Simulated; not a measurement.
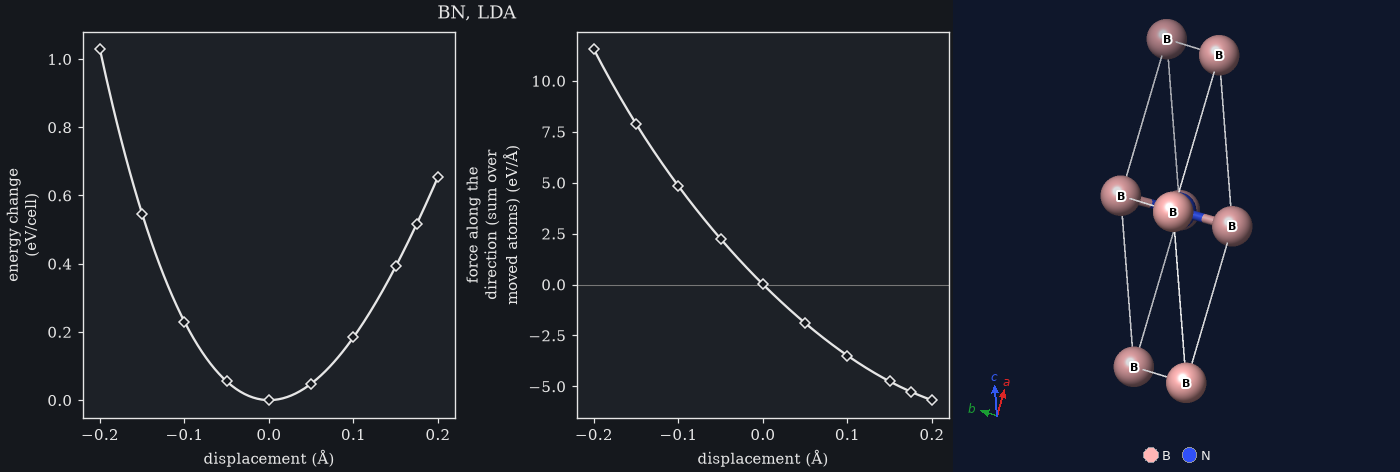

Energy change and force along the direction (sum over moved atoms) against displacement for BN, space group Fmm2 (No. 42). The cell is drawn beside the plot.

The energy rises on both sides of the starting structure, which is therefore the lowest of these points. The energy change is 1.03 eV/cell at displacement −0.200 Å and 0.65 eV/cell at 0.200 Å; the lowest computed point is at displacement 0.000 Å (0.00 eV/cell). The force along the direction (sum over moved atoms) falls from 11.5 eV/Å at displacement −0.200 Å to −5.7 eV/Å at 0.200 Å, and changes sign near 0.000 Å. The harmonic force constant k (E = k x²/2 near the start) is 41.3 eV/Å².

How it was computed, with an electronic-structure code: all atoms of one element of a crystal moved along a line, all else fixed, by plane-wave density functional theory with PAW datasets, free energies less that of the undisturbed cell; scalar-relativistic. Level: LDA, no spin polarisation.

wave cutoff 420 eV; k mesh 12×12×12; occupations Gaussian; smearing width 0.05 eV; k shift (0, 0, 0) (mesh steps); start as given; moved element B; direction (0, 0, 1) (Cartesian unit vector).

The given structure:
```
CELL_PARAMETERS angstrom
0.00000 3.49532 2.16609
1.25163 0.00000 2.16609
1.25163 3.49532 0.00000
ATOMIC_POSITIONS crystal
B 0.00005 0.00005 0.99995
N 0.66665 0.66665 0.33335
```

Keep in mind: reference crystal is not relaxed.

Cost: 10 of the runs behind this (LDA single point; inputs of 2 atoms) took 4.1 to 6.7 s of wall time each (median 4.6 s), on one thread (processor not recorded). The program was a development build.
